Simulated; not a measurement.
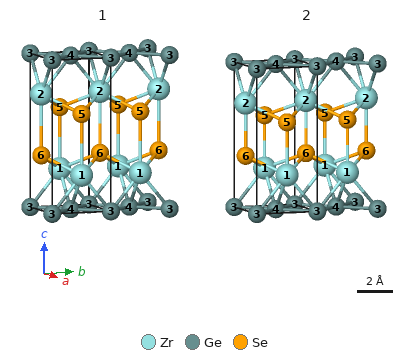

Two geometries of a crystal of ZrGeSe (set up in P4/nmm), drawn at one scale. One is the start of a relaxation, the other its converged end. The picture is a ball-and-stick view of the cell of the calculation, repeated 1 × 2 × 1 with one cell outlined, seen slightly off an axis.

Theory: DFT PBEsol, scalar-relativistic, plane waves, PAW. (plane-wave cutoff 420 eV; k-point mesh 10 × 10 × 4; occupations gaussian; smearing width 0.1 eV; no spin polarisation; cell relaxed at fixed volume; force threshold 0.01 eV/Å; at most 30 steps)

Q: Which geometry has the lower energy?

A: Structure 1 is the relaxed one. Case: volume × 1.10, shape and atoms relaxed. The largest moves relative to the cell, 0.17 Å, are those of Se5 and Se6. Se5 goes along +c. By element the largest moves are Se 0.17 Å, Zr 0.16 Å. Ge stays in place. The drawn cell changes at constant volume: a = b 3.787 → 3.681 Å (−2.8 %), c 8.590 → 9.094 Å (+5.9 %). Near-neighbour distances that change, for instance: Zr1–Se5 3.118 → 3.630 Å, Ge3–Ge4 2.678 → 2.603 Å, Zr1–Ge3 2.929 → 2.872 Å, Zr1–Se6 2.860 → 2.808 Å. Bond angles that change, for instance: Zr1–Se6–Zr1 138.9° → 135.9°. The space group stays P4/nmm (No. 129). After 6 accepted moves (9 points after the start) the energy has fallen by 27.9 meV per cell of the calculation. The largest force component goes from 0.085 to 0.00064 eV/Å. Pressure: −9.00 GPa at the start and −5.34 GPa at the end. The line search rejected the trial steps at points 5, 7 of the run, counted from 0. The SCF was repeated once at an unchanged geometry on a basis and grid sized afresh for the cell, which shifted the energy by 0.4 meV per cell of the calculation at most.

A run of the PBEsol fixed-volume relaxation behind this (6 atoms in its input) needed 5.7 min of wall time on one thread of Arm Neoverse V1, with a peak memory of 0.6 GiB. Command: `dft run input.yaml --threads 1 --pin off --max-ram 2560MiB --backend cpu --events-out ev --progress --plain --runs-dir out`. The host was shared, and the program was a development build.
